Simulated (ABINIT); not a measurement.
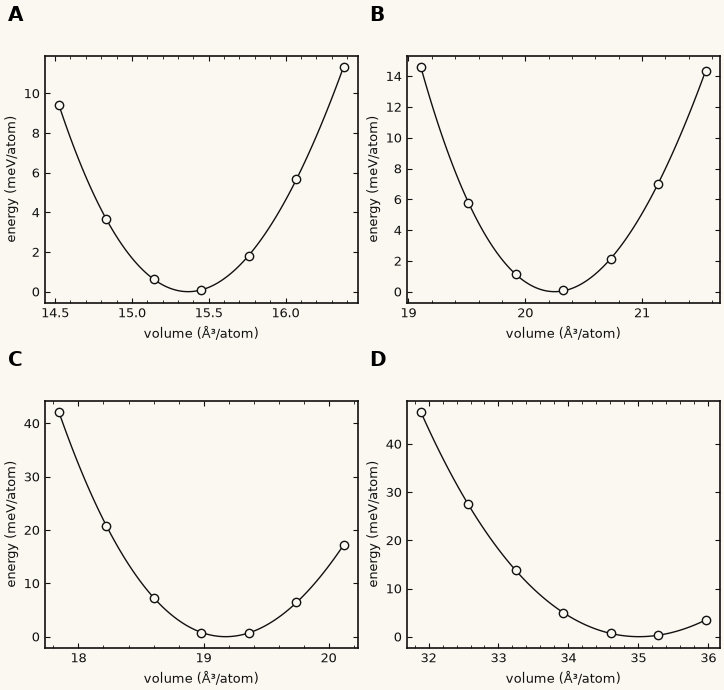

Each panel shows the energy against volume for one of these solids: Ag₂S, Fm-3m (No. 225); MoS₂, P-3m1 (No. 164); Te, P3_121 (No. 152); Zn, Im-3m (No. 229).

Calculation (ABINIT 10.8.3): plane-wave DFT, no spin polarisation; energies at scaled volumes of the given cell, shape and fractions fixed, counted from the fit's minimum, third-order Birch-Murnaghan fit. Level: PBE.

### Match the panels to the solids.

A is Zn (energy from 0.08 meV/atom to 11.33 meV/atom, V0 15.37 Å³/atom, B0 60.1 GPa); B is Ag₂S (energy from 0.09 meV/atom to 14.61 meV/atom, V0 20.25 Å³/atom, B0 63.6 GPa); C is MoS₂ (energy from 0.69 meV/atom to 42.15 meV/atom, V0 19.18 Å³/atom, B0 129 GPa); D is Te (energy from 0.28 meV/atom to 46.67 meV/atom, V0 35.01 Å³/atom, B0 45 GPa).

For Ag₂S, limits of the calculation: pressures at fixed basis lie under the slope of the energies; the cutoff is too low for a sound stress, which is left out.

For MoS₂, limits of the calculation: pressures at fixed basis lie under the slope of the energies; the cutoff is too low for a sound stress, which is left out; the atomic fractions, and in a volume scan the shape, are frozen while scaling, which makes layered, chain and framework solids too stiff.

For Te, limits of the calculation: pressures at fixed basis lie under the slope of the energies; the atomic fractions, and in a volume scan the shape, are frozen while scaling, which makes layered, chain and framework solids too stiff.

For Zn, limits of the calculation: pressures at fixed basis lie under the slope of the energies.

Timing: 4 timed runs behind this (PBE equation of state) took 93 s to 3.3 min of wall time each, on one thread of various AMD EPYC, Arm Neoverse and Intel Xeon processors. Launch command: `abinit run.abi > log 2>&1`. The hosts were shared with other jobs.
